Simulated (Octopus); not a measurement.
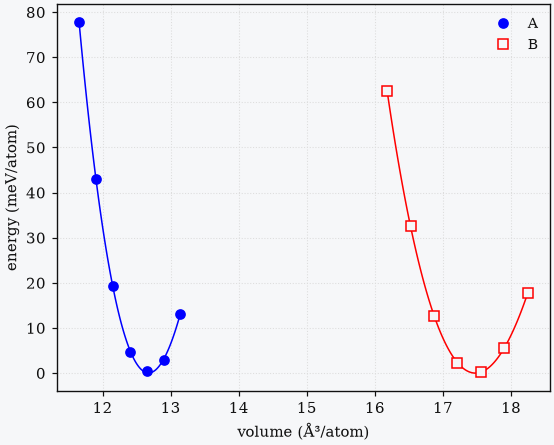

The figure compares two calculations of the energy against volume, each curve from its own zero. The first is for ZrRu, space group Pm-3m (No. 221).

The cell holds 2 atoms.

Calculation (Octopus 16.4): DFT on a real-space grid with pseudopotentials, no spin polarisation; energies at scaled volumes of the given cell, shape and fractions fixed, counted from the fit's minimum, third-order Birch-Murnaghan fit. Level: PBE.

```csv
setting,value
k mesh,8×8×8
occupations,Fermi–Dirac
smearing width,0.05 eV
potentials,pseudodojo_pbe
program settings,"grid points 28,28,28"
```

In the second, Zr is replaced by Si on all its sites, which gives SiRu in the same structure. The second calculation uses k mesh 9×9×9.

**Which of A and B is the second calculation, and what did the change do?**

A. The equilibrium volume falls from 17.48 to 12.68 Å³/atom (−27 %) and the bulk modulus rises from 182 to 261 GPa (+43 %).

V0 and the bulk modulus come from third-order Birch–Murnaghan fits.

Timing: 16 timed runs behind this (PBE equation of state; inputs of 2 atoms) needed 2.9 to 39 min of wall time each (median 5.4 min), on one thread of Arm Neoverse V1. The hosts were shared with other jobs.
